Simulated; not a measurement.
Cell and atoms:

```
Sn Pt
1.0
     4.00000    0.00000    0.00000
     0.00000    4.00000    0.00000
     0.00000    0.00000    4.00000
Sn Pt
1 3
Direct
  0.00000 0.00000 0.00000
  0.00000 0.50000 0.50000
  0.50000 0.00000 0.50000
  0.50000 0.50000 0.00000
```

Characterise the structure given above.

Answer. Its composition is SnPt3. The symmetry is that of Pm-3m (No. 221), on a primitive cubic lattice. It adopts the structure known as Cu₃Au (L1₂) type. Cell content: 1 Sn, 3 Pt, that is 1 formula unit. The coordination shell of Sn holds twelve Pt in a cuboctahedral arrangement at 2.83 Å. Each Pt has eight Pt and four Sn in a cuboctahedral arrangement (2.83 Å to Pt, 2.83 Å to Sn). The bonds build a three-dimensional framework.

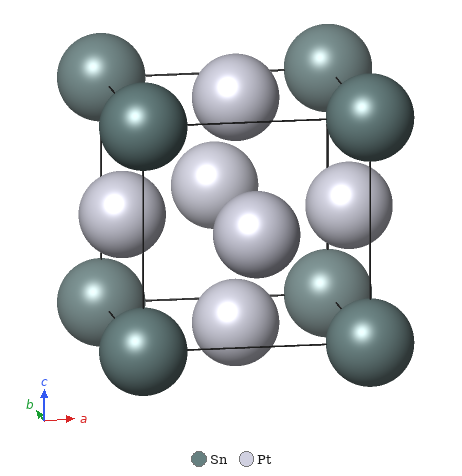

Structure drawing (spheres-only), viewed slightly off an axis. Atoms at the boundary of the conventional unit cell (the box) are drawn once for each face, edge or corner they touch.

Source of the structure: a structure as deposited in the Crystallography Open Database. Earlier steps of the study may have refined or changed the cell and positions. The program was used for an electronic-structure calculation on it.

At this level of theory the cell isn't at rest (compressed, at 10 GPa), so its distances can differ from those at equilibrium, the more so the softer the solid.

The PBE single point behind this (4 atoms in its input) took 0.72 s on 2 threads (processor not recorded). The program was a development build.
